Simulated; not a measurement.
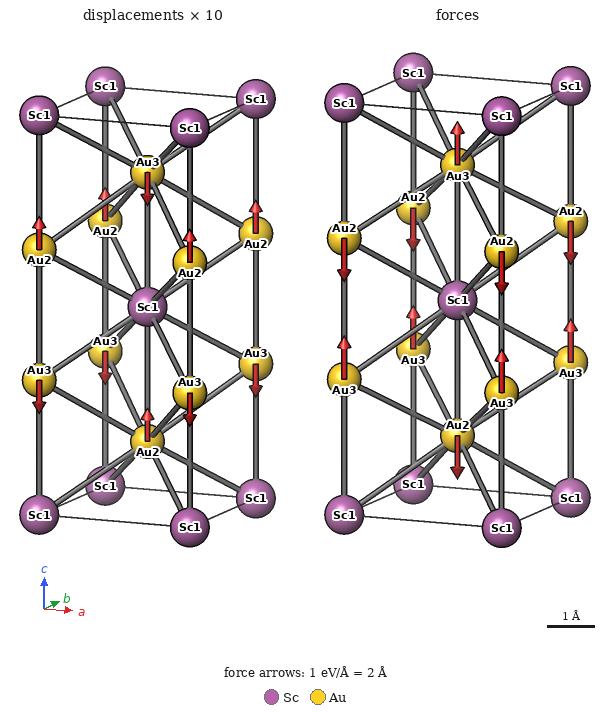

Left: a symmetric starting cell of ScAu$_{2}$, with red arrows for the displacements applied to it (without the part that the change of the cell carries along). Right: the displaced structure with the computed forces. Besides, the cell is strained by +3.1 % along c and +4.6 % across it (volume +12.8 %). Style: ball-and-stick. Shown: the conventional cell (2 times the calculation's cell), slightly off an axis. Lengths and directions refer to the drawn axes.

Level of theory: DFT PBEsol, scalar-relativistic, plane waves, PAW. Set-up: plane-wave cutoff 420 eV; k-point mesh 16 × 16 × 16; occupations gaussian; smearing width 0.1 eV; no spin polarisation.

**Describe the distortion and the response.**

The Au atoms are displaced by 0.08 Å relative to the cell: Au3 0.08 Å along −c. No relaxation follows. The starting cell wasn't computed here and needn't be at equilibrium, so the pressure needn't be due to the change alone. Among the bonded contacts that change: Au–Au 2.863 → 3.103 Å, Au–Sc 2.886 → 3.046 Å, Au–Au 2.934 → 2.982 Å, Au–Sc 2.957 → 2.973 Å. The space group stays I4/mmm (No. 139). The pressure is −14.2 GPa (not all of it need come from the change, since the unchanged cell can be under pressure at this level too). The principal stresses (compression positive) are −15.2 GPa along c and −13.7 GPa across it. The largest forces, 0.49 eV/Å, act on Au2 and Au3; on Au2 it points along −c. The forces point straight back along the displacements (cosine −1.00).

The PBEsol single point behind this (3 atoms in its input) took 71 s on one thread (processor not recorded). Launch command: `dft run input.yaml --threads 1 --pin off --max-ram 1331MiB --backend cpu --events-out ev --progress --plain --runs-dir out`. The program was a development build.
